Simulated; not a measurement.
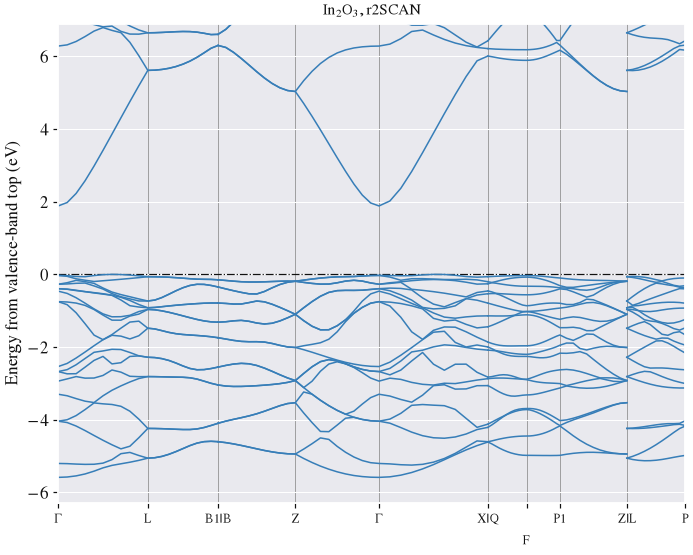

Band structure. Energies are counted from the top of the valence band.

> What lattice type does the k path imply?

A rhombohedral lattice: the path Γ–L–B1|B–Z–Γ–X|Q–F–P1–Z|L–P runs through the special points of its Brillouin zone.

System: corundum-type In2O3, space group R-3c (No. 167), 10 atoms in the primitive cell.

```cif
data_structure
_symmetry_space_group_name_H-M 'R-3c:H'
_symmetry_Int_Tables_number 167
_cell_length_a 5.4870
_cell_length_b 5.4870
_cell_length_c 14.5100
_cell_angle_alpha 90.000
_cell_angle_beta 90.000
_cell_angle_gamma 120.000
_cell_volume 378.33
loop_
_atom_site_label
_atom_site_type_symbol
_atom_site_symmetry_multiplicity
_atom_site_Wyckoff_symbol
_atom_site_fract_x
_atom_site_fract_y
_atom_site_fract_z
_atom_site_occupancy
In1 In 12 c 0.66667 0.33333 0.19064 1
O1 O 18 e 0.96467 0.63133 0.08333 1
```

Level of theory: r2SCAN, built-in PAW, no spin polarisation, no spin-orbit coupling, 6×6×6 k mesh, 500 eV cutoff, Fermi-Dirac smearing of 0.05 eV.

> Read off the fundamental gap and say whether it is direct.

The bands leave a gap. The gap along this path is 1.88 eV, from the valence-band top between Γ and L to the conduction-band bottom at Γ; the smallest direct gap, at Γ, is only slightly larger at 1.91 eV. At Γ the top valence band lies only 0.03 eV lower.

> What are the direct gaps at F, Z and P?

The direct gaps are 5.92 eV at F, 5.22 eV at Z and 6.27 eV at P.

> How much do the top valence band and the lowest conduction band disperse along the path?

The top valence band spans 0.2 eV and the lowest conduction band 4.4 eV; the flat valence band points to heavy, poorly mobile holes.

The PAW data sets were made with another functional. LDA, GGA and most meta-GGA functionals understate gaps. The usual form of In2O3 is bixbyite. In reduced coordinates of the cell that was run, L is (0.5, 0, 0), B1 is (0.5, 0.238, −0.238), B is (0.762, 0.5, 0.238), Z is (0.5, 0.5, 0.5), X is (0.369, 0, −0.369), Q is (0.631, 0.369, 0), F is (0.5, 0.5, 0), P1 is (0.631, 0.631, 0.238) and P is (0.762, 0.369, 0.369).

Time and hardware: the r2SCAN band structure behind this (10 atoms in its input) took 16 s on 4 threads of Arm Neoverse V2, with a peak memory of 1.1 GiB. Command: `dft run input.yaml --threads 4 --pin off --max-ram 11264MiB --backend cpu --events-out ev --progress --plain --runs-dir out`. The host was shared with other jobs. The program was a development build.
